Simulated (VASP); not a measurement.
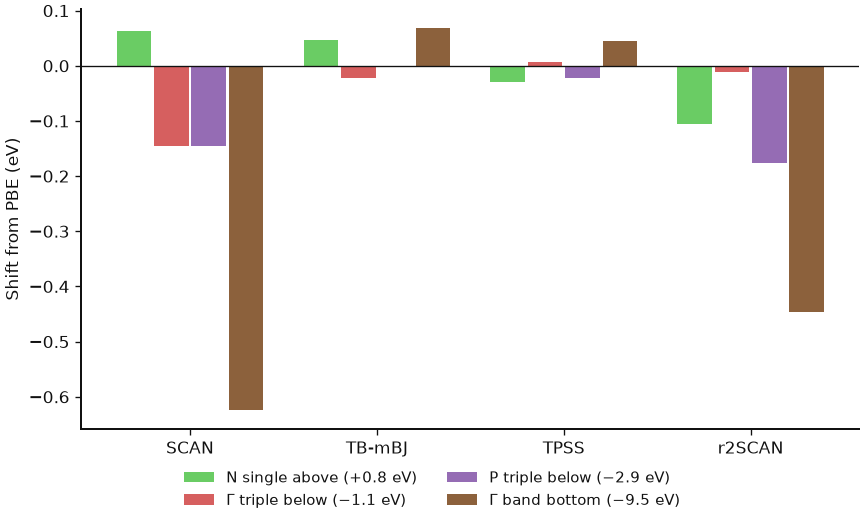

Levels near the Fermi level of bcc W, space group Im-3m (No. 229), 1 atom in the primitive cell (cubic a = 3.165 Å), a metal, by five methods on one cell, as shifts from PBE. Each level is counted from the Fermi level of its run and named by k point, degeneracy (spin aside) and side; the legend gives its PBE energy; the band bottom is the lowest valence level above the core-like shells. The cell is at 6 GPa in PBE.

Which method departs most from PBE, and how?

SCAN: it moves N single above by +0.06 eV, Γ triple below by −0.15 eV, P triple below by −0.15 eV and Γ band bottom by −0.62 eV.

How does the occupied bandwidth compare?

The Fermi level lies 9.55 eV (PBE), 10.17 eV (SCAN), 9.48 eV (TB-mBJ), 9.50 eV (TPSS) and 10.00 eV (r2SCAN) above the band bottom.

| method | N single above (eV) | Γ triple below (eV) | P triple below (eV) | Γ band bottom (eV) |
| --- | --- | --- | --- | --- |
| PBE | 0.77 | −1.14 | −2.88 | −9.55 |
| SCAN | 0.83 | −1.29 | −3.02 | −10.17 |
| TB-mBJ | 0.81 | −1.16 | −2.88 | −9.48 |
| TPSS | 0.74 | −1.14 | −2.90 | −9.50 |
| r2SCAN | 0.66 | −1.15 | −3.06 | −10.00 |

Settings. PBE: VASP PAW PBE potentials, release 64 (W_sv), 12×12×12 k mesh, 520 eV cutoff, Fermi-Dirac smearing of 0.05 eV (VASP 6.6.1). SCAN: VASP PAW PBE potentials, release 64 (W_sv), 12×12×12 k mesh, 520 eV cutoff, Fermi-Dirac smearing of 0.05 eV (VASP 6.6.1). TB-mBJ: VASP PAW PBE potentials, release 64 (W_sv), 12×12×12 k mesh, 520 eV cutoff, Fermi-Dirac smearing of 0.05 eV (VASP 6.6.1). TPSS: VASP PAW PBE potentials, release 64 (W_sv), 12×12×12 k mesh, 520 eV cutoff, Fermi-Dirac smearing of 0.05 eV (VASP 6.6.1). r2SCAN: VASP PAW PBE potentials, release 64 (W_sv), 12×12×12 k mesh, 520 eV cutoff, Fermi-Dirac smearing of 0.05 eV (VASP). No run carries moments or holds spin-orbit coupling.

Spin-orbit coupling is left out, which matters for W. SCAN, TB-mBJ, TPSS and r2SCAN: the PAW data sets were made with another functional. TB-mBJ: this is a model potential built to give gaps, with no total energy. The Fermi levels are those of this mesh and smearing.

Wall times: PBE single point, 6.5 s; TB-mBJ band structure, 24 s; r2SCAN band structure, 49 s; TPSS band structure, 66 s; SCAN band structure, 79 s. They ran on one MPI rank of various Intel Xeon processors. Launch command: `mpirun -np 1 vasp_std > vasp.out`. This isn't a like-for-like benchmark. The hosts were shared with other jobs.
